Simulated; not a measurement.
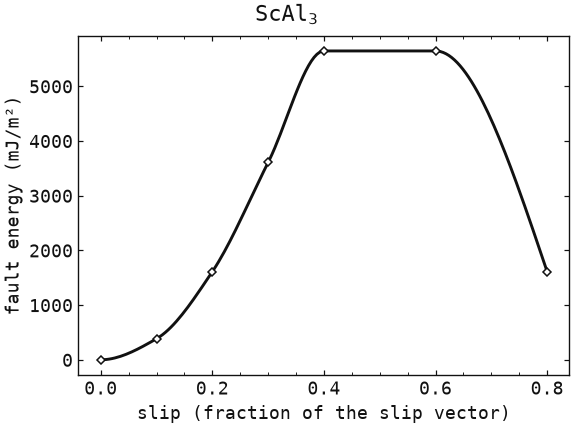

The plot gives the computed fault energy against slip for ScAl₃, space group Pm-3m (No. 221).

Starting cell:
```xyz
16
Lattice="0.0000 0.0000 -4.1053 -4.1053 4.1053 0.0000 8.2107 8.2107 0.0000" Properties=species:S:1:pos:R:3 pbc="T T T"
Sc    3.5922   11.8028   -4.1053
Sc   -0.5132    3.5922   -4.1053
Sc    3.5922    3.5922   -4.1053
Sc    3.5922    7.6975   -4.1053
Al    1.5395    3.5922   -2.0527
Al    1.5395    7.6975   -2.0527
Al    5.6448    7.6975   -2.0527
Al   -2.5658    3.5922   -2.0527
Al   -0.5132    1.5395   -2.0527
Al   -0.5132    5.6448   -2.0527
Al    3.5922    5.6448   -2.0527
Al    3.5922    9.7502   -2.0527
Al    1.5395    1.5395    0.0000
Al    1.5395    5.6448    0.0000
Al    5.6448    5.6448    0.0000
Al    5.6448    9.7502    0.0000
```

How it was computed, with an electronic-structure code: rigid slide of a crystal across a plane by tilting cell vector c, one fault a cell, unrelaxed, by plane-wave density functional theory with PAW datasets, free energies less that of the undisturbed cell; scalar-relativistic. Level: PBE, no spin polarisation.

```csv
setting,value
wave cutoff,420 eV
k mesh,11×8×4
occupations,Gaussian
smearing width,0.15 eV
k shift,"(0, 0, 0) (mesh steps)"
start,relaxed
height of the cut,0 (fraction of cell vector c)
slip vector,"(1, 0) (multiples of cell vectors a and b)"
```

The points at slip 0.6 and 0.8 follow from computed ones by symmetry.

From this curve and the settings, what does the calculation give for the shear traction at the same points?

The shear traction goes from 0.00 GPa at slip 0.0 to −40.60 GPa at 0.8, not monotonically, with a high of 53.59 GPa at 0.3.

```json
{"slip (fraction of the slip vector)": "0.0", "shear traction (GPa)": "0.00"}
{"slip (fraction of the slip vector)": "0.1", "shear traction (GPa)": "19.16"}
{"slip (fraction of the slip vector)": "0.2", "shear traction (GPa)": "40.60"}
{"slip (fraction of the slip vector)": "0.3", "shear traction (GPa)": "53.59"}
{"slip (fraction of the slip vector)": "0.4", "shear traction (GPa)": "40.44"}
{"slip (fraction of the slip vector)": "0.6", "shear traction (GPa)": "-40.44"}
{"slip (fraction of the slip vector)": "0.8", "shear traction (GPa)": "-40.60"}
```

Run times: 5 of the runs behind this (PBE single point; inputs of 16 atoms) took 59 s to 1.9 min of wall time each (median 78 s), on 2 threads of Arm Neoverse V1. Launch command: `dft run input.yaml --threads 2 --pin off --max-ram 5120MiB --backend cpu --events-out ev --progress --plain --runs-dir out`. The hosts were shared, so the times are rough. The program was a development build.
